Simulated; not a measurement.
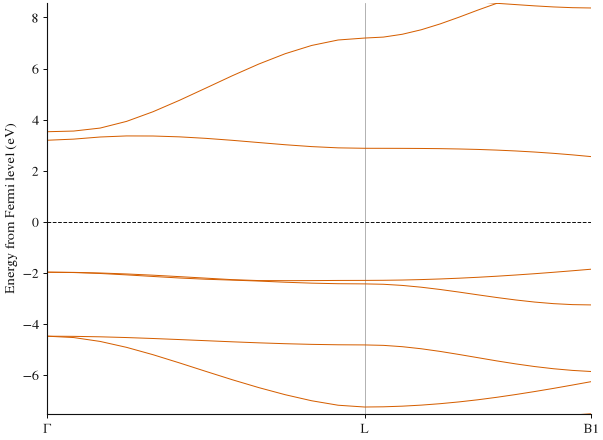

Describe the figure.

Band structure of MgO₂, space group R-3m, 3 atoms in the primitive cell (a = 3.210 Å, c = 10.482 Å (hexagonal axes)). LDA, all-electron LAPW, no spin polarisation, no spin-orbit coupling, 10×10×10 k mesh. Energies are counted from the Fermi level.

The bands leave a gap. The gap along this path is 4.41 eV and direct: both edges lie at B1. Points of the k mesh that the path doesn't sample narrow it to 2.19 eV. The top valence level at B1 is a single band, not degenerate (spin aside). The top valence band spans 0.4 eV and the lowest conduction band 0.8 eV. The direct gaps are 4.41 eV at B1, 5.17 eV at L and 5.17 eV at Γ.

LDA, GGA and most meta-GGA functionals understate gaps. The cell is at −10 GPa in this functional. The cell comes from a database of computed structures, and whether it is the stable form of this composition wasn't checked. In reduced coordinates of the cell that was run, L is (0.5, 0, 0) and B1 is (0.5, 0.214, −0.214).

Run time: a run of the LDA band structure behind this (3 atoms in its input) took 15 s on 2 threads of Arm Neoverse V2, with a peak memory of 0.55 GiB. The host was shared with other jobs. The program was a development build.
